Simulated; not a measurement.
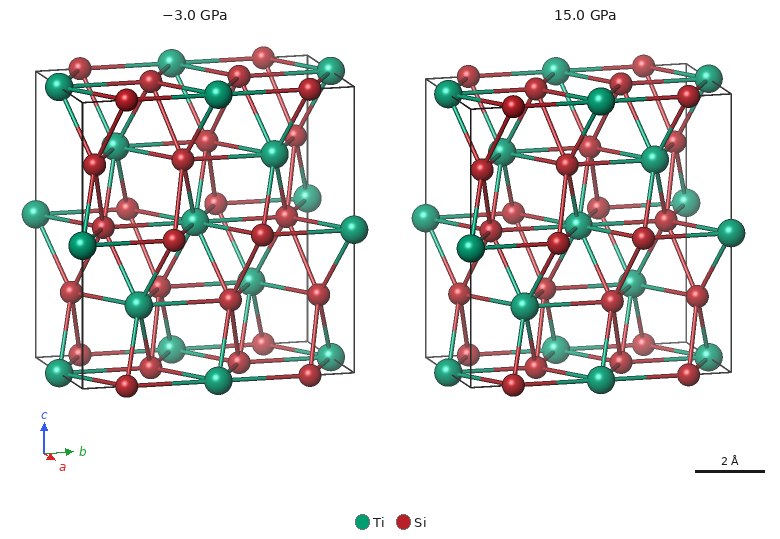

Crystalline TiSi₂ (set up in Fddd), relaxed (cell and atoms) at several target pressures. The picture shows the first and the last member. The picture is a ball-and-stick view of the conventional cell (4 times the calculation's cell), seen slightly off an axis. Lengths and directions refer to the drawn axes.

Computed with an electronic-structure code: DFT r2SCAN, scalar-relativistic, plane waves, PAW. Settings: plane-wave cutoff 500 eV; k-point mesh 10 × 10 × 10; occupations gaussian; smearing width 0.1 eV; no spin polarisation; cell and atoms relaxed; force threshold 0.008 eV/Å.

| pressure (GPa) | volume (Å³/atom) | a (Å) | b (Å) | c (Å) |
| --- | --- | --- | --- | --- |
| −3.0 | 14.269 | 4.816 | 8.305 | 8.562 |
| 0.0 | 13.965 | 4.781 | 8.232 | 8.516 |
| 3.0 | ? | ? | ? | ? |
| 8.0 | 13.297 | 4.700 | 8.072 | 8.411 |
| 15.0 | 12.829 | 4.643 | 7.959 | 8.332 |

### Fill in the missing row.

Murnaghan's form V = V₀(1 + B′P/B₀)^(−1/B′), with V₀ = 13.965 Å³ from the row at zero pressure, fits the other rows with B₀ = 146 GPa and B′ = 4.35 (largest miss 0.002 Å³). At 3.0 GPa it gives 13.965 × (1 + 4.35 × 3.0/146)^(−1/4.35) = 13.693 Å³ per atom. The calculation gives 13.693 Å³/atom (a = 4.750 Å, b = 8.166 Å, c = 8.473 Å). The estimate is right to the digits shown. From the first member to the last: Si–Ti 2.803 → 2.679 Å, Ti–Ti 3.216 → 3.106 Å, Si–Ti 2.761 → 2.661 Å.

The whole series:

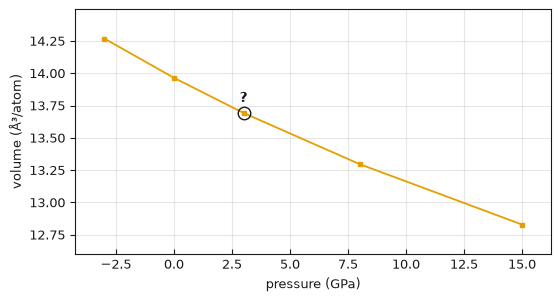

Whether another phase lies lower wasn't checked.

Timing: 5 of the runs behind this (inputs of 6 atoms) needed 2.5 to 7.7 min of wall time each (median 5.4 min), on 1 to 2 threads of Arm Neoverse V1 or Intel Xeon at 2.5 GHz (Skylake/Cascade Lake). Among them: r2SCAN cell relaxation, 2.5 min on 2 threads. Launch command of the longest: `dft run input.yaml --threads 1 --pin off --max-ram 2560MiB --backend cpu --events-out ev --progress --plain --runs-dir out`. The hosts were shared, and the program was a development build.
